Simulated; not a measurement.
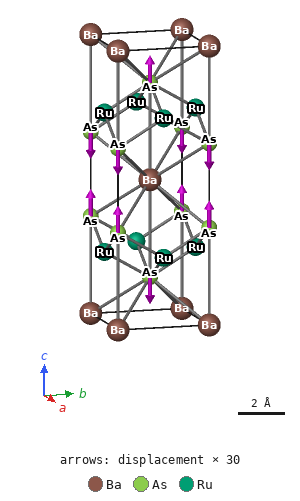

A relaxation of a crystal of BaAs$_{2}$Ru$_{2}$ (built on the database type). The starting structure is drawn; purple arrows show the displacements (the part carried along by the change of the cell is left out), magnified 30 times.

Style: ball-and-stick. Shown: the conventional cell (2 times the calculation's cell), slightly off an axis. Lengths and directions refer to the drawn axes.

Case: structure listed in a database for this formula (I4/mmm, No. 139).

The calculation used DFT PBEsol, scalar-relativistic, plane waves, PAW.

Input
```yaml
crystal:
  lattice:
    - [-2.0856048413, 2.0856048413, 6.2124597899]
    - [2.0856048413, -2.0856048413, 6.2124597899]
    - [2.0856048413, 2.0856048413, -6.2124597899]
  atoms:
    - { symbol: Ba, position: [0.0, 0.0, 0.0] }
    - { symbol: As, position: [0.65136726, 0.65136726, 0.0] }
    - { symbol: As, position: [0.34863274, 0.34863274, 0.0] }
    - { symbol: Ru, position: [0.75, 0.25, 0.5] }
    - { symbol: Ru, position: [0.25, 0.75, 0.5] }
basis:
  ecutwfc: 420
kpoints:
  mp_grid: { grid: [12, 12, 12] }
hamiltonian:
  xc: pbesol
scf:
  occupations: { method: gaussian, width: 0.1 }
output:
  forces: true
  stress: true
  eigenvalues: true
relax:
  adjacent_minimum: "off"
  f_tol: 0.01
  max_steps: 80
  cell: { stress_tol: 0.05 }
```

Launched with:
```bash
dft run input.yaml --threads 1 --pin off --max-ram 2560MiB --backend cpu --events-out ev --progress --plain --runs-dir out
```

### What happened in the run?

The largest moves relative to the cell, 0.040 Å, are those of As2 and As3. As3 goes along +c. Ba and Ru stay in place. The drawn cell changes as follows: a = b 4.171 → 4.142 Å (−0.7 %), c 12.425 → 12.059 Å (−2.9 %); the volume changes by −4.3 %. Near-neighbour distances that change, for instance: Ba1–As2 4.332 → 4.245 Å, Ba1–As2 (another image) 3.498 → 3.430 Å, As2–Ru4 2.419 → 2.409 Å. The space group stays I4/mmm (No. 139). Over 4 accepted moves (5 points after the start) the energy falls by 9.6 meV per atom. The largest force component goes from 0.055 to 0.00026 eV/Å. The pressure goes from −3.03 to 0.00 GPa. At 1 point the geometry stayed and the basis and grid were re-selected for the new cell (energy shift of 0.1 meV per atom at most each time).

The PBEsol cell relaxation behind this (5 atoms in its input) took 3.2 min of wall time on one thread of Intel Xeon Platinum 8375C (Ice Lake), with a peak memory of 0.88 GiB. The host was shared with other jobs. The program was a development build.
